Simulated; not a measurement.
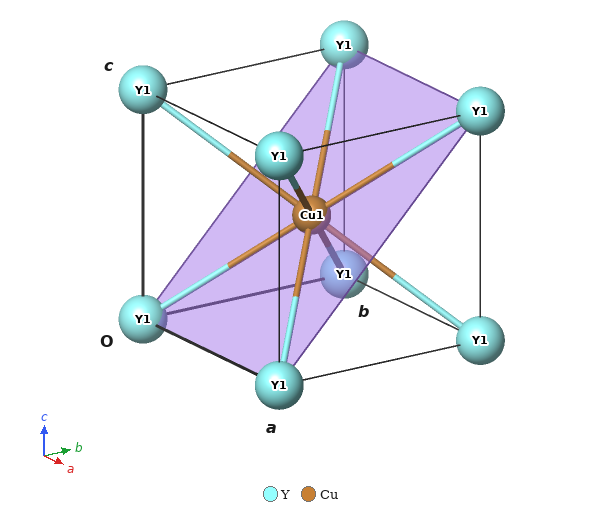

Crystal: YCu, coordinates from a relaxation with DFT r2SCAN, scalar-relativistic, plane waves, PAW. The shaded plane is a symmetry element of the crystal. Symmetry computed with spglib at a tolerance of 0.002 Å; standard conventional cell.

a = 3.463 Å, b = 3.463 Å, c = 3.463 Å, α = 90.00°, β = 90.00°, γ = 90.00°.

```json
{"atom": "Y1", "x": "0.0000", "y": "0.0000", "z": "0.0000"}
{"atom": "Cu1", "x": "0.5000", "y": "0.5000", "z": "0.5000"}
```

Question: Is it a mirror or a glide plane, and what is the operation?

Answer: It is a mirror plane, parallel to (0 1 −1), through (1/2, 1/2, 1/2): x, y, z → x, z, y.

Question: Onto which atom does it carry each atom (up to whole multiples of a, b and c)?

Answer: Y1 → Y1, Cu1 → Cu1.

A run of the r2SCAN cell relaxation behind this (2 atoms in its input) took 44 s on one thread of Arm Neoverse V1. The host was shared with other jobs. The program was a development build.
